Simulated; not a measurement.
Start from this file.

```
CELL_PARAMETERS angstrom
4.05000 0.00000 0.00000
0.00000 4.05000 0.00000
0.00000 0.00000 4.05000
ATOMIC_POSITIONS crystal
Gd 0.00000 0.00000 0.00000
Gd 0.50000 0.50000 0.50000
```

What would you see if this were drawn?

The element is gadolinium. The structure has Im-3m (No. 229) symmetry and a body-centred cubic lattice. Type of structure: body-centred cubic (W type). The cell holds two atoms. Gd is coordinated by eight Gd in a cubic arrangement at 3.51 Å. The bonds build a three-dimensional framework.

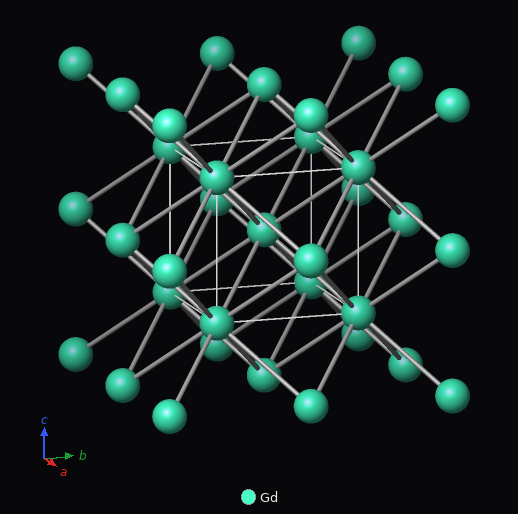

View slightly off an axis, drawn as a ball-and-stick model. Lines trace the edges of the conventional unit cell. Outside the box, the atoms bonded to those within are drawn.

The cell started as a structure as deposited in the Crystallography Open Database. Earlier steps of the study may have refined or changed the cell and positions. It was run through an electronic-structure code as a DFT input.

Time and hardware: the run behind this (2 atoms in its input) took 70 s on one thread of Intel Xeon Platinum 8259CL (Skylake/Cascade Lake), with a peak memory of 0.66 GiB. The host was shared with other jobs. The program was a development build.
